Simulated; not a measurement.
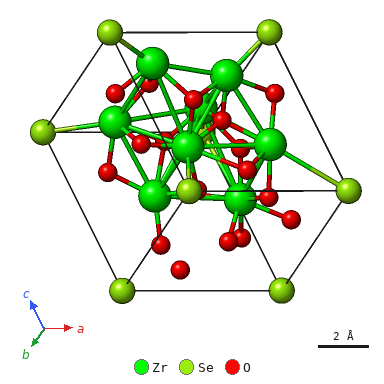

Crystal structure, ball-and-stick style, seen from a general direction. The simulation cell is drawn as a box. Cell: a = 7.231 Å, b = 7.231 Å, c = 7.371 Å, α = 119.18°, β = 119.18°, γ = 90.33°.

Notes on the structure:

The structure is one of Zr8SeO15. Space group: P1, with no symmetry beyond the lattice. Counting shared atoms by their share gives 8 Zr, 1 Se, 15 O, or 24 atoms.

The cell started as a structure listed in the Materials Project, repeated into a supercell with a point defect put in. The atoms were relaxed in a fixed cell with DFT PBE, scalar-relativistic, plane waves, PAW.

Timing: the PBE relaxation behind this (24 atoms in its input) took 2.7 min of wall time on 4 threads of Arm Neoverse V1, with a peak memory of 0.87 GiB. The host was shared with other jobs. The program was a development build.
